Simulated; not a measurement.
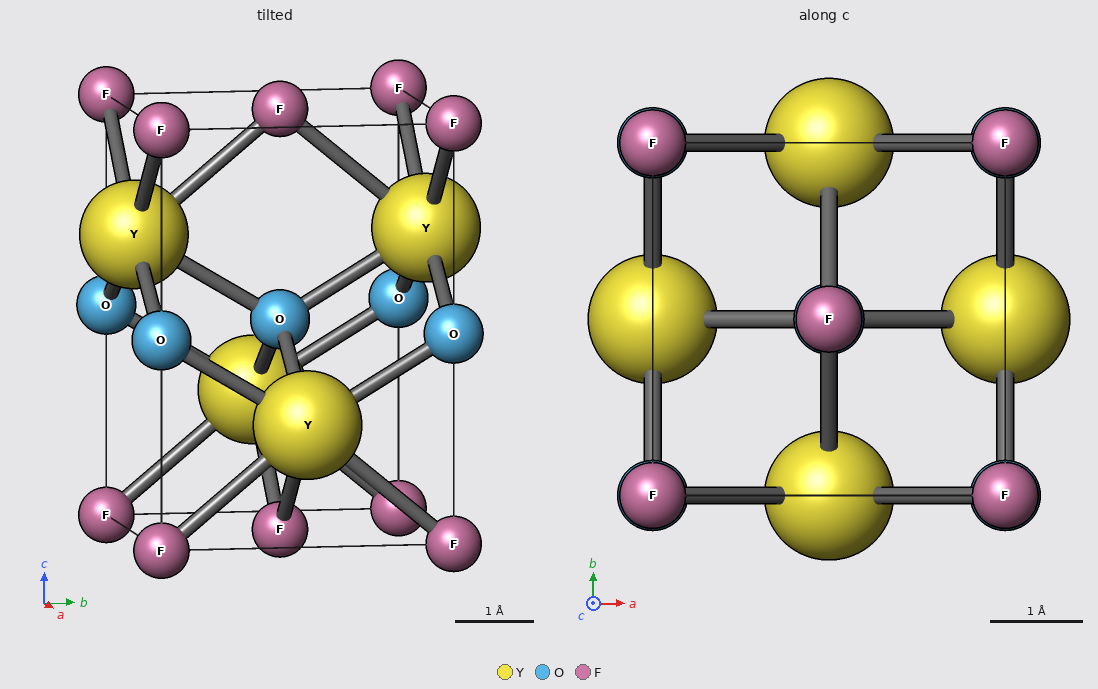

This ball-and-stick model is shown slightly off an axis and along the c axis. The box is the conventional unit cell; atoms on or close to its faces, edges and corners are drawn wherever they repeat.

YOF, space group P4/nmm (No. 129), a = 3.860 Å, b = 3.860 Å, c = 5.500 Å, α = 90.00°, β = 90.00°, γ = 90.00°. Provenance: a structure listed in the Materials Project. Earlier steps of the study may have refined or changed the cell and positions. It was run through an electronic-structure code as a DFT input.

This one geometry was computed with an electronic-structure code (DFT, plane waves, PAW) at four levels of theory: PBEsol, r2SCAN, PBE with spin-orbit coupling and PBE.

Question: Which level gives the highest pressure at this volume, and what does that say about its equilibrium volume?

Answer: Highest: PBE with spin-orbit coupling (0.0 GPa) and PBE (0.0 GPa), which points to the largest equilibrium volume. Lowest, with the smallest volume: PBEsol (-5.0 GPa). Levels within 0.5 GPa of each other can't be told apart.

Question: How does the band gap change with the level of theory?

Answer: PBEsol: a gap of 4.87 eV, indirect; PBE with spin-orbit coupling: a gap of 5.05 eV, indirect; PBE: a gap of 5.05 eV, indirect; r2SCAN: a gap of 5.52 eV, indirect.

Question: Collect the results in a table.

Answer:
| level | cutoff (eV) | k-mesh of the run's cell | gap (eV) | pressure (GPa) |
| --- | --- | --- | --- | --- |
| PBEsol | 420 | 6×6×4 | 4.87 | -5.0 |
| r2SCAN | 500 | 6×6×4 | 5.52 | -2.9 |
| PBE with spin-orbit coupling | 420 | 6×6×4 | 5.05 | 0.0 |
| PBE | 420 | 6×6×4 | 5.05 | 0.0 |

Gaps are taken on the k-mesh, the band path or extra points of each run.

Wall time of the runs with 6 atoms in the input: PBE single point, 30 s; PBEsol single point, 32 s; r2SCAN single point, 40 s; PBE single point with spin-orbit coupling, 48 s. They ran on one thread of Intel Xeon 6975P-C (Granite Rapids). Launch command: `dft run input.yaml --threads 1 --pin off --max-ram 2560MiB --backend cpu --events-out ev --progress --plain --runs-dir out`. This isn't a like-for-like benchmark. The hosts were shared with other jobs. The program was a development build.
